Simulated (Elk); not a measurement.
Run report: Ni, single-point calculation

- system: Ni (Im-3m, 1 atom in the cell)
- method: DFT, LDA (Perdew-Zunger), all-electron APW+lo, Dirac cores, scalar-relativistic bands (Elk 11.2.3 (patched build))

The structure derives from a Materials Project entry. Its volume is 0.98 times that of the source entry. It belongs to a series of runs on one base structure; here: settings varied at random.

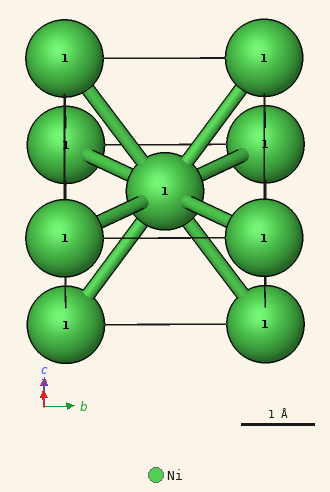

*The structure (ball-and-stick view of the cell 2 times as large as that of the calculation, set on its symmetry axes, seen at an oblique angle; atoms are numbered from 1 in the order of the input).*

Near neighbours in the crystal (not all of them lie inside the picture): Ni has 8 Ni at 2.38 Å.

**Input (elk.in)**
```
tasks
  0
  110
  115
  15
  10
  21

xctype
  2

rgkmax
  6.5

gmaxvr
  12

lmaxapw
  8

lmaxo
  6

lmaxi
  4

nrmtscf
  2

nempty
  6

epspot
  1e-06

epsengy
  1e-05

maxscl
  60

swidth
  0.0005

stype
  3

lradstp
  2

mixtype
  3

hmaxvr
  4

reducebf
  0.5

spinpol
  .true.

tforce
  .true.

sppath
  './'

avec
  -2.59729346021 2.59729346021 2.59729346021
  2.59729346021 -2.59729346021 2.59729346021
  2.59729346021 2.59729346021 -2.59729346021

atoms
  1
  'Ni.in'
  1
  0.000000000000 0.000000000000 0.000000000000   0.000 0.000 -0.500

ngridk
  11 11 11

wplot
  120 100 1
  -0.55 0.3

plot1d
  8 30
  0.0000000000 0.0000000000 0.0000000000
  0.5000000000 -0.5000000000 0.5000000000
  0.0000000000 0.0000000000 0.5000000000
  0.0000000000 0.0000000000 0.0000000000
  0.2500000000 0.2500000000 0.2500000000
  0.5000000000 -0.5000000000 0.5000000000
  0.2500000000 0.2500000000 0.2500000000
  0.0000000000 0.0000000000 0.5000000000
```

**Species file Ni.in**
```
 'Ni'                                       : spsymb
 'nickel'                                   : spname
  -28.0000                                  : spzn
   106991.5231                              : spmass
  0.377964E-06    2.0800    41.5377    500    : rminsp, rmt, rmaxsp, nrmt
  10                                        : nstsp
   1   0   1   2.00000  T                   : nsp, lsp, ksp, occsp, spcore
   2   0   1   2.00000  T
   2   1   1   2.00000  T
   2   1   2   4.00000  T
   3   0   1   2.00000  T
   3   1   1   2.00000  F
   3   1   2   4.00000  F
   3   2   2   4.00000  F
   3   2   3   4.00000  F
   4   0   1   2.00000  F
   1                                        : apword
    0.1500   0  F                           : apwe0, apwdm, apwve
   0                                        : nlx
   5                                        : nlorb
   0   2                                    : lorbl, lorbord
    0.1500   0  F                           : lorbe0, lorbdm, lorbve
    0.1500   1  F
   1   2                                    : lorbl, lorbord
    0.1500   0  F                           : lorbe0, lorbdm, lorbve
    0.1500   1  F
   2   2                                    : lorbl, lorbord
    0.1500   0  F                           : lorbe0, lorbdm, lorbve
    0.1500   1  F
   1   2                                    : lorbl, lorbord
    0.1500   0  F                           : lorbe0, lorbdm, lorbve
   -2.5905   0  T
   2   2                                    : lorbl, lorbord
    0.1500   0  F                           : lorbe0, lorbdm, lorbve
   -0.3317   0  T
```

Hardware: 1 thread of Arm Neoverse N1, 90 GiB of memory available, shared host.

Launched with:
```bash
OMP_NUM_THREADS=1 elk
```

**Standard output**
```
┌─────────────────────────────────┐
│ Elk code version 11.2.3 started │
└─────────────────────────────────┘

┌──────────────────┐
│ Current task : 0 │
└──────────────────┘

Error(init0): requested spin-polarised run with spin-unpolarised
 exchange-correlation functional
```

**Outcome**

| quantity | value |
| --- | --- |
| outcome | refused by the program |
| space group (tolerance 0.01 Å) | Im-3m (229) |

**Diagnosis**

The program refused the input: “Error(init0): requested spin-polarised run with spin-unpolarised exchange-correlation functional”

The Elk run behind this lasted 0.03 s of wall time on one thread of Arm Neoverse N1. The machine was shared with other jobs.
